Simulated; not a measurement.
**Nudged elastic band, with input and output: Si₃₀P (part 1 of 5)**

- system: Si₃₀P (defect cell, 31 atoms in the cell)
- method: DFT PBE, scalar-relativistic, plane waves, PAW, spin-polarised

The structure derives from a Materials Project entry. It belongs to a series of runs on one base structure; here: climbing-image band for the jump of P by 2.26 A. Figures and captions count atoms from 1; the log counts them from 0 in places.

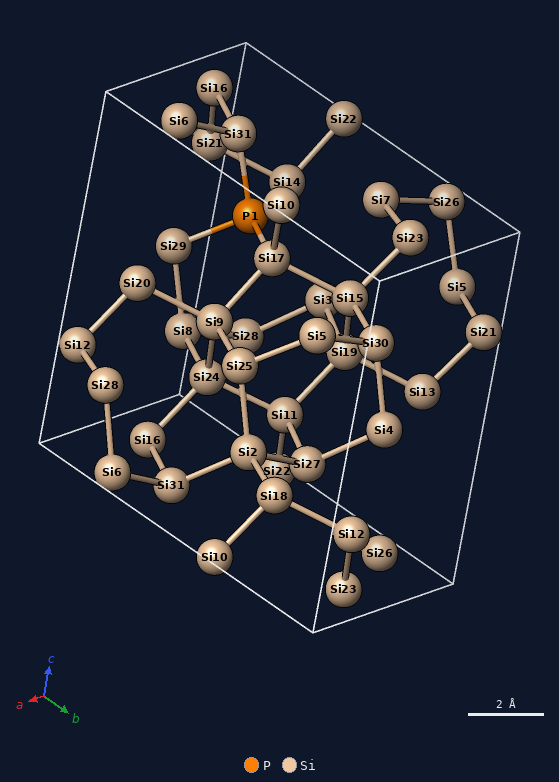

The structure as given in the input (ball-and-stick view of the cell of the calculation, seen slightly off an axis; atoms are numbered from 1 in the order of the input). An atom can appear more than once, as a periodic image. Near neighbours in the periodic cell (some may lie outside the picture): P has 3 Si at 2.32 to 2.33 Å; Si has 4 Si at 2.34 to 2.44 Å; Si has 3 Si at 2.37 to 2.44 Å; Si has 1 P at 2.32 to 2.33 Å and 3 Si at 2.36 to 2.40 Å.

Results in brief

| quantity | value |
| --- | --- |
| outcome | converged |
| highest image above the start | 0.960 eV |
| highest image above the end | 0.960 eV |
| electrons treated | 125 |
| hardware | 4 threads of Arm Neoverse V1, 24 GiB of memory available, shared host |
| wall time | 22 min (CPU time 69 min) |
| peak memory | 4.4 GiB |

Notes

The program warns: starting moments were lost or changed. The order of the saddle point was not checked.

Input
```yaml
crystal:
  lattice:
    - [1.0e-10, -6.6706137337, 6.3650227274]
    - [-1.0e-10, 6.6706137337, 6.3650227274]
    - [-7.7025612697, -1.0e-10, -6.3650227274]
  atoms:
    - { symbol: P, position: [0.4844170653, 0.3248609155, 0.75] }
    - { symbol: Si, position: [0.7383060525, 0.570643263, 0.2453311967] }
    - { symbol: Si, position: [0.1276570707, 0.4606811773, 0.5337314698] }
    - { symbol: Si, position: [0.6140711858, 0.9431751668, 0.493188535] }
    - { symbol: Si, position: [0.9895650718, 0.8271502567, 0.75] }
    - { symbol: Si, position: [0.8708826508, 0.1999866318, 0.006811465] }
    - { symbol: Si, position: [0.3439256009, 0.6769497075, -0.0337314698] }
    - { symbol: Si, position: [0.2429748558, 0.0753120663, 0.2546688033] }
    - { symbol: Si, position: [0.6965893583, 0.3635771638, 0.4996948388] }
    - { symbol: Si, position: [0.9468945194, 0.6138823249, 0.0003051612] }
    - { symbol: Si, position: [0.3220968242, 0.4896271301, 0.2507147826] }
    - { symbol: Si, position: [0.8213820416, 0.9889123475, 0.2492852174] }
    - { symbol: Si, position: [0.2023171118, 0.8690592963, 0.5041526219] }
    - { symbol: Si, position: [0.0789669517, 0.2517722351, 0.75], spin: 0.19 }
    - { symbol: Si, position: [0.5746375569, 0.7354882472, 0.75] }
    - { symbol: Si, position: [0.4481644899, 0.1149066744, -0.0041526219] }
    - { symbol: Si, position: [0.6740295385, 0.5007951656, 0.75] }
    - { symbol: Si, position: [0.9291325831, 0.7619122717, 0.2521304856] }
    - { symbol: Si, position: [0.2997978355, 0.634535836, 0.5038213758] }
    - { symbol: Si, position: [0.8039947477, 0.1365000951, 0.5016011429] }
    - { symbol: Si, position: [0.1757504801, 0.0184847788, 0.75] }
    - { symbol: Si, position: [0.0523936049, 0.3848989523, -0.0016011429] }
    - { symbol: Si, position: [0.5459764597, 0.8807144602, -0.0038213758] }
    - { symbol: Si, position: [0.4270020975, 0.2597817861, 0.2478695144] }
    - { symbol: Si, position: [0.8850912073, 0.5525399883, 0.5018436784] }
    - { symbol: Si, position: [0.1332475289, 0.8006963099, -0.0018436784] }
    - { symbol: Si, position: [0.5000589924, 0.6676099504, 0.2313465367] }
    - { symbol: Si, position: [0.0187124557, 0.1862634137, 0.2686534633] }
    - { symbol: Si, position: [0.3951079936, 0.0580523077, 0.5085756509] }
    - { symbol: Si, position: [0.7601225287, 0.9248855601, 0.75] }
    - { symbol: Si, position: [0.6365323427, 0.2994766567, -0.0085756509] }
basis:
  ecutwfc: 420
  xc_grid: 2
kpoints:
  mp_grid: { grid: [2, 2, 2], shift: [0.5, 0.5, 0.5] }
hamiltonian:
  xc: pbe
scf:
  occupations: { method: gaussian, width: 0.02 }
output:
  forces: true
magnetization:
  spin_polarized: true
neb:
  images: 5
  f_tol: 0.05
  max_iterations: 70
  order_check: false
  final_atoms:
    - { symbol: P, position: [0.2655826763, 0.425139498, 0.75] }
    - { symbol: Si, position: [0.7312866677, 0.5637360097, 0.2313455023] }
    - { symbol: Si, position: [0.1134667929, 0.4505241784, 0.5085748407] }
    - { symbol: Si, position: [0.6167530702, 0.9493032666, 0.5018436742] }
    - { symbol: Si, position: [0.9898776115, 0.8251146107, 0.75] }
    - { symbol: Si, position: [0.864909396, 0.1974595924, -0.0018436742] }
    - { symbol: Si, position: [0.3548919522, 0.6919493377, -0.0085748407] }
    - { symbol: Si, position: [0.2499411654, 0.0823905074, 0.2686544977] }
    - { symbol: Si, position: [0.6976062093, 0.3651008794, 0.5016014485] }
    - { symbol: Si, position: [0.9460047608, 0.6134994309, -0.0016014485] }
    - { symbol: Si, position: [0.3229980701, 0.4902179989, 0.2521301676] }
    - { symbol: Si, position: [0.8208679025, 0.9880878313, 0.2478698324] }
    - { symbol: Si, position: [0.2040240972, 0.8692862287, 0.5038214203] }
    - { symbol: Si, position: [0.0759705078, 0.249204623, 0.75] }
    - { symbol: Si, position: [0.5742491989, 0.7315140106, 0.75] }
    - { symbol: Si, position: [0.4502026769, 0.1154648084, -0.0038214203] }
    - { symbol: Si, position: [0.6710318605, 0.4982257943, 0.75] }
    - { symbol: Si, position: [0.9286179207, 0.7610874504, 0.2507148542] }
    - { symbol: Si, position: [0.3018354573, 0.6350935784, 0.504152457] }
    - { symbol: Si, position: [0.8031057727, 0.1361176614, 0.4996947668] }
    - { symbol: Si, position: [0.1753628903, 0.0145120287, 0.75] }
    - { symbol: Si, position: [0.0534110059, 0.3864228947, 0.0003052332] }
    - { symbol: Si, position: [0.5476830004, 0.8809411215, -0.004152457] }
    - { symbol: Si, position: [0.4279030665, 0.2603725962, 0.2492851458] }
    - { symbol: Si, position: [0.8791163523, 0.5500134088, 0.4931882509] }
    - { symbol: Si, position: [0.1359281014, 0.8068251578, 0.0068117491] }
    - { symbol: Si, position: [0.5070247652, 0.6746878188, 0.2453305117] }
    - { symbol: Si, position: [0.0116942536, 0.1793573071, 0.2546694883] }
    - { symbol: Si, position: [0.4060759342, 0.0730508852, 0.5337324848] }
    - { symbol: Si, position: [0.7604346102, 0.9228489473, 0.75] }
    - { symbol: Si, position: [0.6223434494, 0.2893184004, -0.0337324848] }
```

Command:
```bash
dft run input.yaml --threads 4 --pin off --max-ram 10240MiB --backend cpu --events-out ev --progress --plain --runs-dir out
```

What the program printed
```
Warning: neb: disabling space-group detection — the band's intermediate images generally break the endpoint symmetry, so no spatial operation reduces the k-mesh or symmetrises the density, except that a semilocal band can use its path's symmetry ahead of convergence; time reversal is kept, so that k and −k are solved as one point where they differ and the mesh holds both, and exact exchange and, on two spinor components, a DFT+U term hold to it where the run has them: on two components no moment then forms, and a state that bears one, which a typed moment (crystal.atoms[].spin; refused beside efield: under a hybrid functional) reaches, can lie lower, under hf by electronvolts; crystal.symmetry.detect: false (a key that needs symmetry detection or time reversal refuses this as the deck is read) with time_reversal: false beside it drops time reversal too
Engine: dft, aarch64-unknown-linux-gnu
Pseudopotentials: kind: paw
Pseudopotential: P, paw, valence charge 5, recommended cutoff 420 eV (normal), P.paw
Pseudopotential: Si, paw, valence charge 4, recommended cutoff 420 eV (normal), Si.paw
Functional definition: PBE
  parameter kappa = 0.804
  parameter beta = 0.06672455060314922
  exchange = pbe_x(kappa = kappa, mu = beta*pi^2/3)
  correlation = pbe_c(beta = beta)
parallel-image band execution: 4 concurrent image workers
NEB image 0
Crystal: 31 atoms, lattice volume = 654.080 Å³
Basis set: ecut = 420 eV, 12787 PW (Γ), exchange–correlation on 128×128×144 points (8 copies of the dense FFT grid, shifted against one another)
Bands: 94, of which v1, the nominal top of the filled ones, is band 63 counted from 1 (62 counted from 0)
Symmetry: 1 space group operations
k-points: 4 of 8 (time reversal used)
Non-local potential: P, projectors of the file, l = 0: 2, l = 1: 2, l = 2: 2
Non-local potential: Si, projectors of the file, l = 0: 2, l = 1: 2, l = 2: 2
PAW form: soft (Blöchl's): semilocal exchange-correlation on the pseudo side does not see the compensation charge
PAW one-centre angular grid: P, 110 points (default); XC on 64 Gauss nodes
PAW one-centre angular grid: Si, 110 points (default); XC on 64 Gauss nodes
Initial density: superposition of atomic densities (chi_scale 0.1, normalization cell)
Starting moments: Σ|m| = 0.19 μB on 1 of 31 sites
Initial wavefunctions: pseudopotential atomic-orbital guess
Functional: x = pbe(κ = 0.804, μ = 0.2195149727645171), c = pbe(β = 0.06672455060314922)
SCF iter   1: F=—  HF=-19829.290358 eV  |F-HF|=—  |Δ(HF+E_count)|=         —  Δρ=2.13e-2 (↑2.13e-2 ↓2.13e-2)  dr2=1.15e1  dr2_m=4.14e-3  M=0.495 μB ∫|m|=0.498 μB  β_m=1.00  ethr=3.10e-3  ⟨swp⟩=7.8  Hψ=4106  notcnv=0  defer=35
preconditioner: auto → Kerker (q_TF=auto, 2.071 Å⁻¹)  [metal: Δε(μ)=0.018 eV  Ē_g=7.769 eV  σ=0.020 eV  W_gap=0.46  n_scr=92 (ndim 8)  ℏωp=16.2 eV  f_vac=0.000  D(μ)=16.56/eV (n_scr^D=116)]
spin=Collinear: Kerker preconditioning applied to the charge; magnetization (m = ρ↑ − ρ↓) channel mixes plain (no charge-response kernel on spin).
SCF iter   2: F=—  HF=-19828.349518 eV  |F-HF|=—  |Δ(HF+E_count)|=   9.41e-1  Δρ=1.63e-2 (↑1.63e-2 ↓1.63e-2)  dr2=6.93e0  dr2_m=8.15e-3  M=0.920 μB ∫|m|=0.926 μB  β_m=1.00  ethr=3.10e-3  ⟨swp⟩=1.0  Hψ=872  notcnv=0  defer=56
preconditioner: auto → Resta (q_TF=auto, 2.071 Å⁻¹)  ε∞=5.4  [insulator: Δε(μ)=0.030 eV  Ē_g=7.741 eV  σ=0.020 eV  W_gap=0.71  n_scr=92 (ndim 8)  ℏωp=16.2 eV  f_vac=0.000  D(μ)=9.35/eV (n_scr^D=58)  ε∞_Penn≈5.4]
spin=Collinear: Resta preconditioning applied to the charge; magnetization (m = ρ↑ − ρ↓) channel mixes plain (no charge-response kernel on spin).
SCF iter   3: F=—  HF=-19826.850385 eV  |F-HF|=—  |Δ(HF+E_count)|=    1.50e0  Δρ=2.54e-3 (↑2.54e-3 ↓2.42e-3)  dr2=1.84e-1  dr2_m=1.42e-3  M=0.997 μB ∫|m|=1.027 μB  β_m=1.00  ethr=3.10e-3  ⟨swp⟩=3.9  Hψ=1156  notcnv=0  defer=56
SCF iter   4: F=—  HF=-19826.867421 eV  |F-HF|=—  |Δ(HF+E_count)|=   1.70e-2  Δρ=1.72e-3 (↑1.72e-3 ↓1.69e-3)  dr2=1.00e-1  dr2_m=3.03e-4  M=1.000 μB ∫|m|=1.045 μB  β_m=1.00  ethr=1.47e-4  ⟨swp⟩=3.2  Hψ=1008  notcnv=0  defer=190
SCF iter   5: F=—  HF=-19826.919627 eV  |F-HF|=—  |Δ(HF+E_count)|=   5.22e-2  Δρ=6.75e-4 (↑6.75e-4 ↓6.66e-4)  dr2=1.38e-2  dr2_m=4.30e-5  M=1.000 μB ∫|m|=1.055 μB  β_m=1.00  ethr=8.02e-5  ⟨swp⟩=3.4  Hψ=1098  notcnv=0  defer=190
SCF iter   6: F=—  HF=-19826.927157 eV  |F-HF|=—  |Δ(HF+E_count)|=   7.53e-3  Δρ=2.25e-4 (↑2.25e-4 ↓2.25e-4)  dr2=2.07e-3  dr2_m=6.73e-6  M=1.000 μB ∫|m|=1.058 μB  β_m=0.30  ethr=1.10e-5  ⟨swp⟩=2.1  Hψ=897  notcnv=0  defer=190
Mixer restart at iter 6: flushing history
spin-set hold released at iteration 6 (site moments contracting): the magnetisation degrees of freedom join the quasi-Newton model from the next iteration; the mixer history was flushed
SCF iter   7: F=—  HF=-19826.927705 eV  |F-HF|=—  |Δ(HF+E_count)|=   5.48e-4  Δρ=1.75e-4 (↑1.75e-4 ↓1.74e-4)  dr2=1.15e-3  dr2_m=4.21e-6  M=1.000 μB ∫|m|=1.058 μB  β_m=0.65  ethr=1.65e-6  ⟨swp⟩=1.1  Hψ=565  notcnv=0  defer=190
SCF iter   8: F=—  HF=-19826.929303 eV  |F-HF|=—  |Δ(HF+E_count)|=   1.60e-3  Δρ=4.64e-5 (↑4.63e-5 ↓4.64e-5)  dr2=9.17e-5  dr2_m=2.06e-7  M=1.000 μB ∫|m|=1.059 μB  β_m=0.82  ethr=9.21e-7  ⟨swp⟩=2.0  Hψ=1091  notcnv=0  defer=190
SCF iter   9: F=—  HF=-19826.929663 eV  |F-HF|=—  |Δ(HF+E_count)|=   3.60e-4  Δρ=9.78e-6 (↑9.55e-6 ↓9.78e-6)  dr2=5.20e-6  dr2_m=7.77e-9  M=1.000 μB ∫|m|=1.059 μB  β_m=0.91  ethr=7.34e-8  ⟨swp⟩=2.0  Hψ=1205  notcnv=0  defer=190
SCF iter  10: F=—  HF=-19826.929669 eV  |F-HF|=—  |Δ(HF+E_count)|=   6.07e-6  Δρ=2.31e-6 (↑2.31e-6 ↓2.27e-6)  dr2=3.54e-7  dr2_m=9.46e-10  M=1.000 μB ∫|m|=1.059 μB  β_m=0.89  ethr=4.16e-9  ⟨swp⟩=2.1  Hψ=1086  notcnv=0  defer=190
SCF iter  11: F=-19826.929669 eV  HF=-19826.929669 eV  |F-HF|=6.05e-9  |Δ(HF+E_count)|=   4.69e-9  Δρ=6.45e-7 (↑6.09e-7 ↓6.45e-7)  dr2=2.41e-8  dr2_m=1.27e-10  M=1.000 μB ∫|m|=1.059 μB  ethr=8.00e-11  ⟨swp⟩=5.0  Hψ=2138  notcnv=0
SCF 1 converged in 11 iterations: F = -19826.929669 eV  dr2 = 2.41e-8
  greatest PAW one-centre occupation: 0.800 electrons in one spin orbital (limit 2), on the P atom at site 0 (counted from 0), in its partial waves of l = 0
NSCF: frozen V_eff on 4 k-points
NEB image 6
```
